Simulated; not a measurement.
Cell and atoms:

```
CELL_PARAMETERS angstrom
5.32671 0.00000 0.00000
0.00000 5.32671 0.00000
0.00000 0.00000 10.43051
ATOMIC_POSITIONS crystal
Cu 0.00000 0.00000 0.00000
Cu 0.00000 0.50000 0.25000
Al 0.50000 0.50000 0.00000
Al 0.50000 0.00000 0.25000
S 0.26800 0.25000 0.12500
S 0.75000 0.23200 0.37500
S 0.73200 0.75000 0.12500
S 0.25000 0.76800 0.37500
Cu 0.50000 0.50000 0.50000
Cu 0.50000 0.00000 0.75000
Al 0.00000 0.00000 0.50000
Al 0.00000 0.50000 0.75000
S 0.76800 0.75000 0.62500
S 0.25000 0.73200 0.87500
S 0.23200 0.25000 0.62500
S 0.75000 0.26800 0.87500
```

Question: Give a crystallographic description of this input.

Answer: It has the composition AlCuS$_{2}$. Space group I-42d (No. 122), lattice body-centred tetragonal. Type of structure: chalcopyrite. There are 16 atoms in the cell: 4 Al, 4 Cu, 8 S. The polyhedra are AlS4 tetrahedra and CuS4 tetrahedra; they share corners. The Cu atoms are each bonded to four S in a tetrahedral arrangement at 2.35 Å. The neighbours of Al are four S in a tetrahedral arrangement at 2.24 Å. The S atoms are each bonded to two Cu and two Al in a tetrahedral arrangement (2.35 Å to Cu, 2.24 Å to Al). The bonds build a three-dimensional framework.

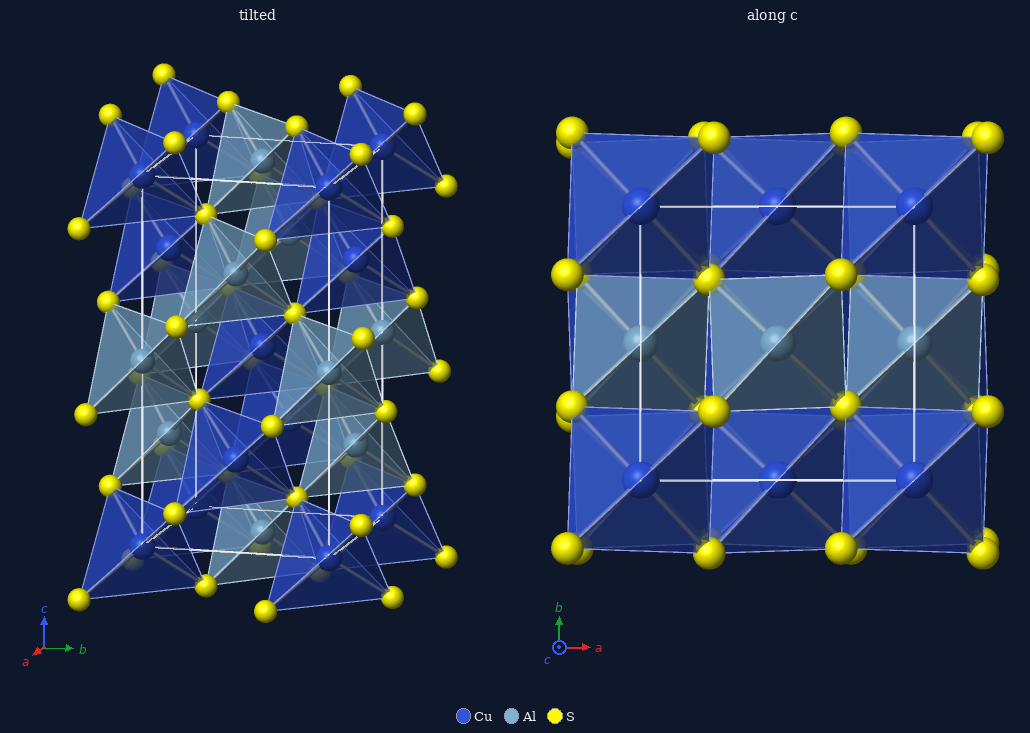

The crystal in a polyhedral representation, seen slightly off an axis and along the c axis. The wireframe shows the conventional unit cell. Some neighbours outside the box are added.

The geometry is that of a structure as deposited in the Crystallography Open Database, scaled to 99.6 % of the listed volume, without relaxation. A calculation with the program used it as input.

At this level of theory the cell isn't at rest (force components up to 0.7 eV/Å), so its distances can differ from those at equilibrium, the more so the softer the solid.

Run time: the run behind this (8 atoms in its input) took 2.1 min (wall time) on one thread (processor not recorded). The program was a development build.
